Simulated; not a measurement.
# Si8NO14 (cell with a defect): what the fields show

The calculation's input:

```
crystal:
  lattice:
    - [-4.9028, -4.9028, 0.0]
    - [4.9028, -4.9028, 0.0]
    - [0.0, 0.0, 6.7782]
  atoms:
    - { symbol: Si, position: [0.1897523, 0.4950397, -0.0048723] }
    - { symbol: Si, position: [0.0017123, 0.1825684, 0.2517009] }
    - { symbol: Si, position: [0.8093976, 0.5042199, 0.5045756] }
    - { symbol: Si, position: [6.02e-05, 0.809353, 0.7655551] }
    - { symbol: O, position: [0.3214474, 0.5630101, 0.1896066] }
    - { symbol: O, position: [0.9478083, 0.3117758, 0.4395088] }
    - { symbol: O, position: [0.6810075, 0.4379674, 0.6868231] }
    - { symbol: O, position: [0.0584397, 0.6728782, 0.9374194] }
    - { symbol: O, position: [0.9444558, 0.6776066, 0.5722199] }
    - { symbol: O, position: [0.6732173, 0.561428, 0.3177838] }
    - { symbol: O, position: [0.0613028, 0.3193878, 0.0636721] }
    - { symbol: O, position: [0.3235537, 0.4436796, 0.8155021] }
    - { symbol: Si, position: [0.6861932, -0.0022454, -0.0031615] }
    - { symbol: Si, position: [0.495641, 0.6960896, 0.2483533] }
    - { symbol: Si, position: [0.3034693, -0.0049368, 0.5053389] }
    - { symbol: Si, position: [0.5012208, 0.3150994, 0.7537414] }
    - { symbol: O, position: [0.8190605, 0.0556476, 0.1926107] }
    - { symbol: O, position: [0.4484733, 0.8183392, 0.4404684] }
    - { symbol: O, position: [0.1742581, 0.9495134, 0.6875643] }
    - { symbol: O, position: [0.4407679, 0.1720534, 0.5659369] }
    - { symbol: O, position: [0.1798673, 0.0604086, 0.3025646] }
    - { symbol: O, position: [0.55874, 0.8204368, 0.0596979] }
    - { symbol: "N", position: [0.8164719, 0.9403486, 0.8141183], spin: 1.0 }
magnetization:
  spin_polarized: true
basis:
  ecutwfc: 420.0
kpoints:
  mp_grid: { grid: [2, 2, 2] }
hamiltonian:
  xc: pbesol
  pseudopotentials: { kind: paw, paw: { folder: soft_1 } }
scf:
  occupations: { method: fermi_dirac, width: 0.02 }
  lower_state_search: "off"
relax:
  f_tol: 0.03
  max_steps: 60
  adjacent_minimum: "off"
output:
  write_density: true
  write_potential: true
  elf: true
  volumetric_format: npy
```

Run with:

```sh
dft run input.yaml --threads 2 --pin off --max-ram 5120MiB --backend cpu --events-out ev --progress --plain --runs-dir out
```

The fields are those of the run's last geometry, not of the input's.

PAW files of the earlier set (soft_1); spin-polarised.

Computed with DFT PBEsol, scalar-relativistic, plane waves, PAW.

In a PAW calculation such maps are meaningful between the atoms, not at the nuclei.

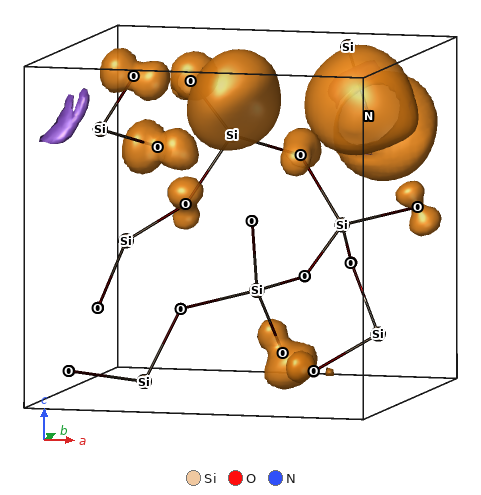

Figure 1. Isosurfaces of the spin density at +0.01 (orange) and −0.01 e/Å³ (purple), seen slightly off an axis. Sticks mark near contacts.

Which atoms carry the moments, and with what signs?

Answer. The largest spin moments sit on N: +0.5 μB in one cell of 23 atoms: with much of the spin spread outside that site. The cell of the calculation (23 atoms) carries 1.0 μB of net spin moment.

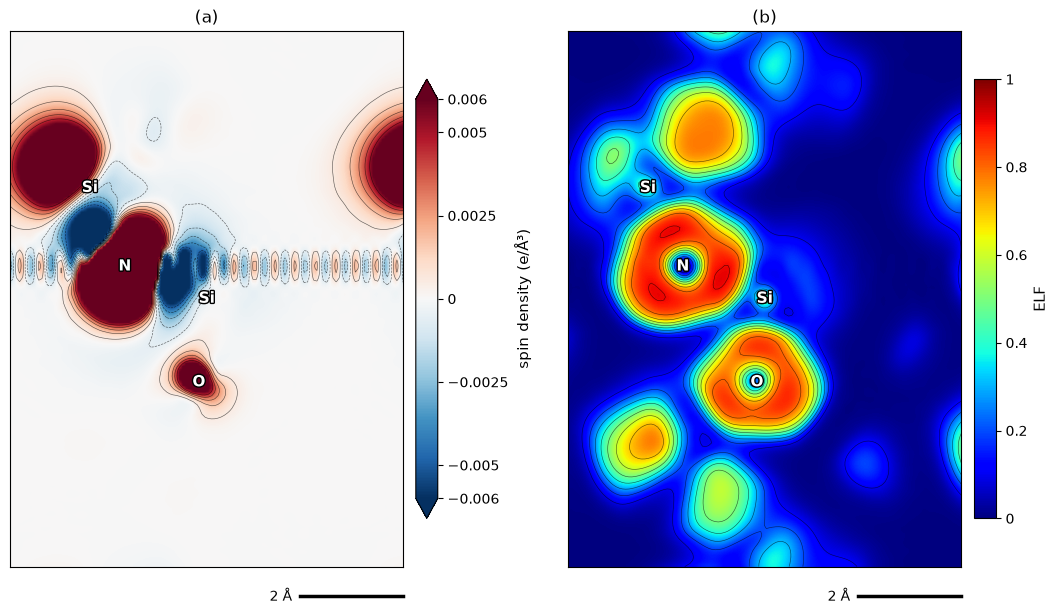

Figure 2. (a) magnetisation density (up minus down); (b) ELF on the (011̄) plane of the calculation cell.

Read the bonding off the picture.

Answer. The section cuts through Si, O and N sites.
Atoms just off the plane (Si, 0.4 Å away and O, 0.7 Å away) can leave unmarked features too.
Si–O (1.63 Å): the ELF peaks at about 0.85 between the atoms: a shared but strongly polarised pair.
Si–N (1.69 Å): the ELF peaks at about 0.90 between the atoms, as expected for a shared but strongly polarised pair.
The ELF also peaks beside O and N, away from the bonds: non-bonding electrons, paired or unpaired.

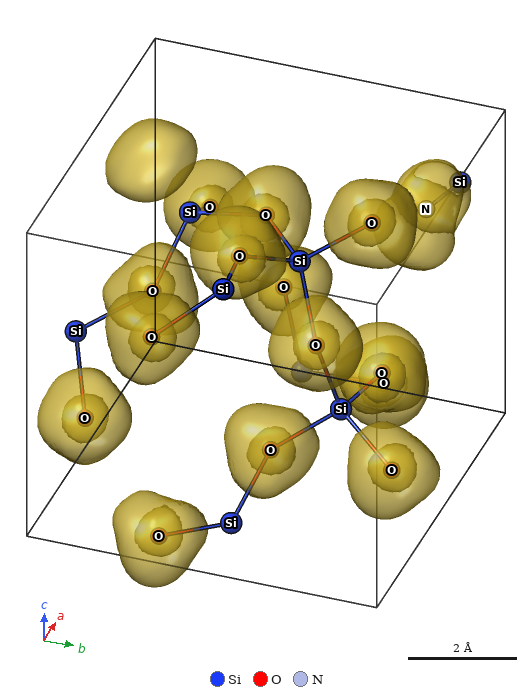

Figure 3. Isosurface of the ELF at 0.75 (yellow), seen at an oblique angle. Core shells and regions of very low density are left out. Sticks mark near contacts.

What do the ELF domains correspond to?

Answer. The ELF exceeds this value in one region between bonded Si–Si atoms (shared pairs), one region on N in which the atom's valence shell and bonds are merged and 14 regions on O in which the atom's valence shell and bonds are merged, counted in one cell of 23 atoms. Regions shared between cells count once. Along the contacts the grid gives the following. Si–O (1.61 Å): the ELF peaks at about 0.85 between the atoms (a polar covalent bond).

Time and hardware: the PBEsol relaxation behind this (23 atoms in its input) took 4.1 min of wall time on 2 threads of Arm Neoverse V2, with a peak memory of 0.86 GiB. The host was shared, so the time is rough. The program was a development build.
